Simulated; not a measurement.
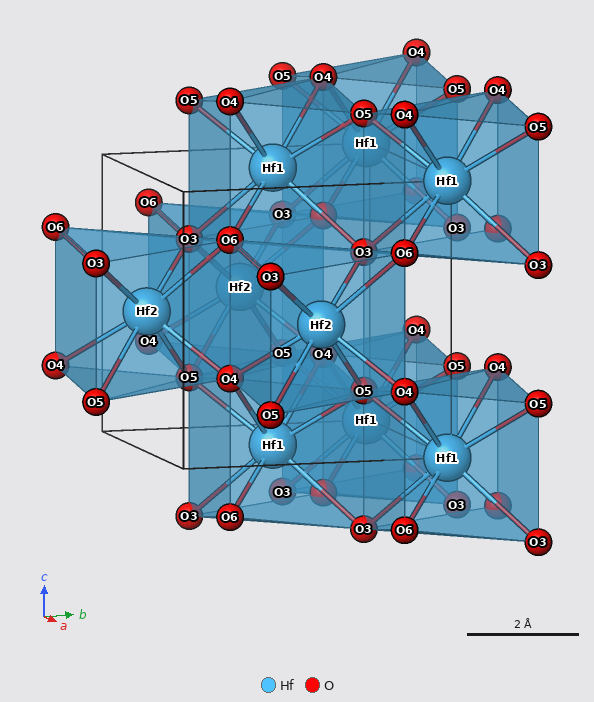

**Figure 1.** The structure (polyhedral view of the cell 2 times as large as that of the calculation, set on its symmetry axes, seen slightly off an axis; polyhedra are completed across the faces of the cell; atoms are numbered from 1 in the order of the input).

## HfO₂: a changed input and its effect

System: HfO₂ (6 atoms in the cell).
Method of run 1: DFT PBEsol, scalar-relativistic, plane waves, PAW, PAW set soft_1, no spin polarisation.

The structure derives from an entry of the Crystallography Open Database. Text and figures count atoms from 1; the logs count them from 0 in places.

Input, run 1:
```yaml
crystal:
  lattice:
    - [0.0, -2.5220673945, -2.5220673945]
    - [0.0, 2.5220673945, -2.5220673945]
    - [5.044134789, 0.0, 0.0]
  atoms:
    - { symbol: Hf, position: [0.014392954, -0.014392954, 0.0] }
    - { symbol: Hf, position: [0.485607046, 0.514392954, 0.5] }
    - { symbol: O, position: [-0.0005725678, 0.4994274322, 0.7179627911] }
    - { symbol: O, position: [0.5005725678, 0.0005725678, 0.2820372089] }
    - { symbol: O, position: [-0.0005725678, 0.4994274322, 0.2179627911] }
    - { symbol: O, position: [0.5005725678, 0.0005725678, 0.7820372089] }
basis:
  ecutwfc: 520.0
kpoints:
  mp_grid: { grid: [6, 6, 6] }
hamiltonian:
  xc: pbesol
  pseudopotentials: { kind: paw, paw: { folder: soft_1 } }
scf:
  occupations: { method: gaussian, width: 0.05 }
output:
  forces: true
  stress: true
  eigenvalues: true
```

Launched with:
```bash
dft run input.yaml --threads 2 --pin off --max-ram 4096MiB --backend cpu --events-out ev --progress --plain --runs-dir out
```

Hardware: 2 threads of Arm Neoverse N1, 98 GiB of memory available, shared host.

Output, shortened to warnings, some set-up lines, iterations and results (run 1):
```
Warning: [file] the record states the generating functional pbe (its physics header spells it `PBE`), which answers neither for hamiltonian.xc's functional nor for the pbesol family's — results may be inconsistent (PPs are generated against a specific XC)
Warning: [file] the record states the generating functional pbe (its physics header spells it `PBE`), which answers neither for hamiltonian.xc's functional nor for the pbesol family's — results may be inconsistent (PPs are generated against a specific XC)
Basis set: ecut = 520 eV, 1715 PW (Γ), exchange–correlation on 54×54×80 points (8 copies of the dense FFT grid, shifted against one another)
Symmetry: 4 space group operations
k-points: 68 of 216
Initial density: superposition of atomic densities (chi_scale 0.1, normalization cell, long waves kept (reshape's long-wave potential 0.00 eV rms))
[...]
SCF iter   1: F=—  HF=-33453.040783 eV  |F-HF|=—  |Δ(HF+E_count)|=         —  Δρ=9.20e-2  dr2=4.10e0  ethr=3.10e-3  ⟨swp⟩=5.8  Hψ=9927  notcnv=0
SCF iter   2: F=—  HF=-33452.112707 eV  |F-HF|=—  |Δ(HF+E_count)|=   9.28e-1  Δρ=4.29e-2  dr2=1.02e0  ethr=3.10e-3  ⟨swp⟩=2.4  Hψ=6413  notcnv=0  defer=266
SCF iter   3: F=—  HF=-33451.843758 eV  |F-HF|=—  |Δ(HF+E_count)|=   2.69e-1  Δρ=2.18e-2  dr2=2.81e-1  ethr=1.34e-3  ⟨swp⟩=2.0  Hψ=5038  notcnv=0  defer=266
SCF iter   4: F=—  HF=-33451.759535 eV  |F-HF|=—  |Δ(HF+E_count)|=   8.42e-2  Δρ=8.45e-3  dr2=3.17e-2  ethr=3.70e-4  ⟨swp⟩=2.6  Hψ=5800  notcnv=0  defer=266
SCF iter   5: F=—  HF=-33451.775760 eV  |F-HF|=—  |Δ(HF+E_count)|=   1.62e-2  Δρ=3.97e-3  dr2=1.14e-2  ethr=4.17e-5  ⟨swp⟩=2.0  Hψ=5055  notcnv=0  defer=266
SCF iter   6: F=—  HF=-33451.770903 eV  |F-HF|=—  |Δ(HF+E_count)|=   4.86e-3  Δρ=1.06e-3  dr2=5.68e-4  ethr=1.50e-5  ⟨swp⟩=2.0  Hψ=5446  notcnv=0  defer=130
SCF iter   7: F=—  HF=-33451.771780 eV  |F-HF|=—  |Δ(HF+E_count)|=   8.76e-4  Δρ=6.13e-4  dr2=1.70e-4  ethr=7.48e-7  ⟨swp⟩=2.0  Hψ=5446  notcnv=0  defer=130
SCF iter   8: F=—  HF=-33451.771810 eV  |F-HF|=—  |Δ(HF+E_count)|=   3.05e-5  Δρ=6.91e-5  dr2=2.01e-6  ethr=2.23e-7  ⟨swp⟩=2.0  Hψ=5443  notcnv=0  defer=130
SCF iter   9: F=—  HF=-33451.771814 eV  |F-HF|=—  |Δ(HF+E_count)|=   3.96e-6  Δρ=9.59e-6  dr2=3.63e-8  ethr=1.32e-10  ⟨swp⟩=9.8  Hψ=16158  notcnv=0
SCF iter  10: F=-33451.771814 eV  HF=-33451.771814 eV  |F-HF|=1.02e-9  |Δ(HF+E_count)|=   6.67e-8  Δρ=1.38e-6  dr2=5.89e-10  ethr=4.78e-11  ⟨swp⟩=3.3  Hψ=11521  notcnv=0
SCF 1 converged in 10 iterations: F = -33451.771814 eV  dr2 = 5.89e-10
SCF converged after 10 iterations
Free energy (F): -33451.771814 eV
Harris-Foulkes:  -33451.771814 eV  (|F-HF|=1.02e-9)
Internal energy: -33451.771814 eV  (E = F + TS)
E sigma→0 (E₀):  -33451.771814 eV
Fermi energy:    16.611573 eV
--- Per-component energies (eV) ---
  E_band       = 27.711755
  E_kinetic    = 1487.203037
  E_local      = -13911.967765  (includes V_loc(G=0)·N_el)
  E_nonlocal   = 354.255130
  E_hartree    = 6639.337153
  E_xc         = -812.552059
  E_vxc        = -873.165397  (∫ρ·V_xc dr)
  E_paw        = -15787.014936  (= ΣΔE_a)
  E_vpaw       = -307.287900  (= ΣTr[D̂ρ^β])
  E_aug_tail   = 0.000998  (compensation charges beyond the density's cutoff)
  E_ewald      = -11423.676635
  E_core_change = 2.643264  (= ΣΔE_core)
  E_smearing   = -0.000000  (= −TS)
  E_closure    = -0.000000  (closes the sum)
  Σ components = -33451.771814   (vs F -33451.771814, Δ=0.00e0)
--- Forces (eV/Å), atoms counted from 1 ---
  atom   1  Hf     0.00000000     0.63732832     0.00000000
  atom   2  Hf     0.00000000    -0.63732832     0.00000000
  atom   3  O     -0.12466259     0.28093045     0.08317151
  atom   4  O      0.12466259     0.28093045    -0.08317151
  atom   5  O     -0.12466259    -0.28093045     0.08317151
  atom   6  O      0.12466259    -0.28093045    -0.08317151
  max |Σ_I F_I| component: 2.78e-17 eV/Å
--- Stress (GPa, compression-positive) ---
        6.120190       0.000000       3.078636
        0.000000       1.677658       0.000000
        3.078636       0.000000       1.449046
  P = ⅓ Tr σ = 3.0823 GPa (30.823 kbar)
```

The input of run 2 differs as follows (lines with − go, lines with + come):
```diff
-basis:
-  ecutwfc: 520.0
+  hubbard: { sites: [{ species: Hf, l: d, u_eff: 6.0 }], double_counting: amf }
+  mixing: { preconditioner: kerker_dos }
```

What does this change do to the results?

The total energies belong to different models, so their difference says nothing on which is more stable or more accurate. The gap on the mesh goes from 4.29 to 4.62 eV. The largest force goes from 0.637 to 0.699 eV/Å. The SCF takes 9 iterations against 10. The plane waves at Γ go from 1715 to 1245.

Output, shortened to warnings, some set-up lines, iterations and results (run 2):
```
Warning: [file] the record states the generating functional pbe (its physics header spells it `PBE`), which answers neither for hamiltonian.xc's functional nor for the pbesol family's — results may be inconsistent (PPs are generated against a specific XC)
Warning: [file] the record states the generating functional pbe (its physics header spells it `PBE`), which answers neither for hamiltonian.xc's functional nor for the pbesol family's — results may be inconsistent (PPs are generated against a specific XC)
Basis set: ecut = 420 eV, 1245 PW (Γ), exchange–correlation on 48×48×72 points (8 copies of the dense FFT grid, shifted against one another)
Symmetry: 4 space group operations
k-points: 68 of 216
Initial density: superposition of atomic densities (chi_scale 0.1, normalization cell, long waves of neutral atoms under a Hubbard term (reshape's long-wave potential 0.00 eV rms, cloud 2.41 Å wide))
[...]
SCF iter   1: F=—  HF=-33453.024929 eV  |F-HF|=—  |Δ(HF+E_count)|=         —  Δρ=9.20e-2  dr2=4.10e0  ethr=3.10e-3  ⟨swp⟩=6.0  Hψ=9969  notcnv=0
SCF iter   2: F=—  HF=-33452.097200 eV  |F-HF|=—  |Δ(HF+E_count)|=   9.28e-1  Δρ=3.99e-2  dr2=8.87e-1  ethr=3.10e-3  ⟨swp⟩=3.0  Hψ=6800  notcnv=0  defer=261
SCF iter   3: F=—  HF=-33451.955989 eV  |F-HF|=—  |Δ(HF+E_count)|=   1.41e-1  Δρ=2.74e-2  dr2=2.57e-1  ethr=1.17e-3  ⟨swp⟩=2.3  Hψ=5208  notcnv=0  defer=261
SCF iter   4: F=—  HF=-33451.936904 eV  |F-HF|=—  |Δ(HF+E_count)|=   1.91e-2  Δρ=5.75e-3  dr2=9.52e-3  ethr=3.38e-4  ⟨swp⟩=2.7  Hψ=5630  notcnv=0  defer=259
SCF iter   5: F=—  HF=-33451.947539 eV  |F-HF|=—  |Δ(HF+E_count)|=   1.06e-2  Δρ=2.75e-3  dr2=1.93e-3  ethr=1.25e-5  ⟨swp⟩=2.0  Hψ=5549  notcnv=0  defer=259
SCF iter   6: F=—  HF=-33451.948113 eV  |F-HF|=—  |Δ(HF+E_count)|=   5.74e-4  Δρ=3.31e-4  dr2=2.56e-5  ethr=2.54e-6  ⟨swp⟩=2.0  Hψ=4637  notcnv=0  defer=259
SCF iter   7: F=—  HF=-33451.948121 eV  |F-HF|=—  |Δ(HF+E_count)|=   7.52e-6  Δρ=9.21e-5  dr2=5.89e-6  ethr=3.37e-8  ⟨swp⟩=2.1  Hψ=5522  notcnv=0  defer=259
SCF iter   8: F=—  HF=-33451.948120 eV  |F-HF|=—  |Δ(HF+E_count)|=   1.19e-6  Δρ=2.26e-5  dr2=2.31e-7  ethr=7.75e-9  ⟨swp⟩=2.0  Hψ=5321  notcnv=0  defer=259
SCF iter   9: F=-33451.948120 eV  HF=-33451.948120 eV  |F-HF|=1.19e-8  |Δ(HF+E_count)|=   2.13e-7  Δρ=4.14e-6  dr2=8.67e-9  ethr=1.32e-10  ⟨swp⟩=12.5  Hψ=17275  notcnv=0
SCF 1 converged in 9 iterations: F = -33451.948120 eV  dr2 = 8.67e-9
SCF converged after 9 iterations
Free energy (F): -33451.948120 eV
Harris-Foulkes:  -33451.948120 eV  (|F-HF|=1.19e-8)
Internal energy: -33451.948120 eV  (E = F + TS)
E sigma→0 (E₀):  -33451.948120 eV
Fermi energy:    16.794867 eV
--- Per-component energies (eV) ---
  E_band       = 29.905357
  E_kinetic    = 1488.406064
  E_local      = -13914.385519  (includes V_loc(G=0)·N_el)
  E_nonlocal   = 353.083702
  E_hartree    = 6641.442731
  E_xc         = -812.792314
  E_vxc        = -873.477471  (∫ρ·V_xc dr)
  E_hubbard    = -0.232228  (on-site DFT+U / exact-exchange correction)
  E_vhub       = -0.464433  (the Hubbard potential's part of the band-sum identity)
  E_paw        = -15786.440439  (= ΣΔE_a)
  E_vpaw       = -306.159191  (= ΣTr[D̂ρ^β])
  E_aug_tail   = 0.003255  (compensation charges beyond the density's cutoff)
  E_ewald      = -11423.676635
  E_core_change = 2.643264  (= ΣΔE_core)
  E_smearing   = -0.000000  (= −TS)
  E_closure    = 0.000000  (closes the sum)
  Σ components = -33451.948120   (vs F -33451.948120, Δ=0.00e0)
DFT+U double counting: amf (around mean field; hamiltonian.hubbard.double_counting)
--- Forces (eV/Å), atoms counted from 1 ---
  atom   1  Hf     0.00000000     0.69871698     0.00000000
  atom   2  Hf     0.00000000    -0.69871698     0.00000000
  atom   3  O     -0.02279759     0.28197219     0.08918557
  atom   4  O      0.02279759     0.28197219    -0.08918557
  atom   5  O     -0.02279759    -0.28197219     0.08918557
  atom   6  O      0.02279759    -0.28197219    -0.08918557
  max |Σ_I F_I| component: 5.55e-17 eV/Å
--- Stress (GPa, compression-positive) ---
        6.104925       0.000000       3.127035
        0.000000       1.809519       0.000000
        3.127034       0.000000       1.564772
  P = ⅓ Tr σ = 3.1597 GPa (31.597 kbar)
Occupation matrices written to [file]
```

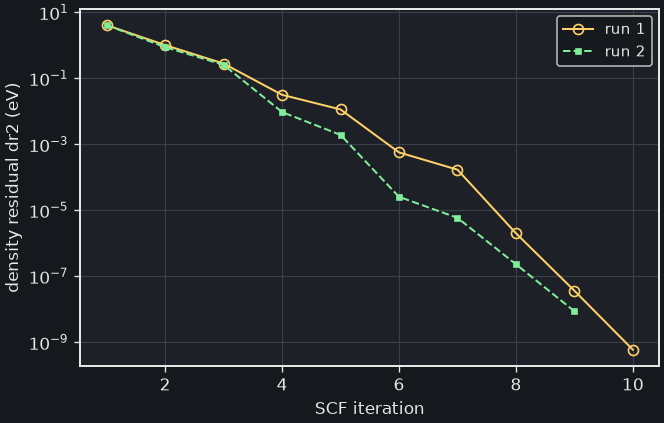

**Figure 2.** Convergence of the two runs: density residual dr2 against the SCF iteration. Run 1 takes 10 iterations in all, and run 2 takes 9.

The two runs side by side:

| quantity | run 1 | run 2 |
| --- | --- | --- |
| outcome | converged | converged |
| free energy per atom (eV) | −5575.2953 | −5575.3247 |
| gap on the mesh (eV) | 4.29 | 4.62 |
| pressure (GPa) | 3.08 | 3.16 |
| largest force (eV/Å) | 0.637 | 0.699 |
| SCF iterations | 10 | 9 |
| irreducible k-points | 68 | 68 |
| plane waves at Γ | 1715 | 1245 |
| wall time (shared host) | 21 s | 16 s |

For both runs: Warnings: the PAW datasets were made with another functional. Spin–orbit coupling is left out, which matters for Hf.
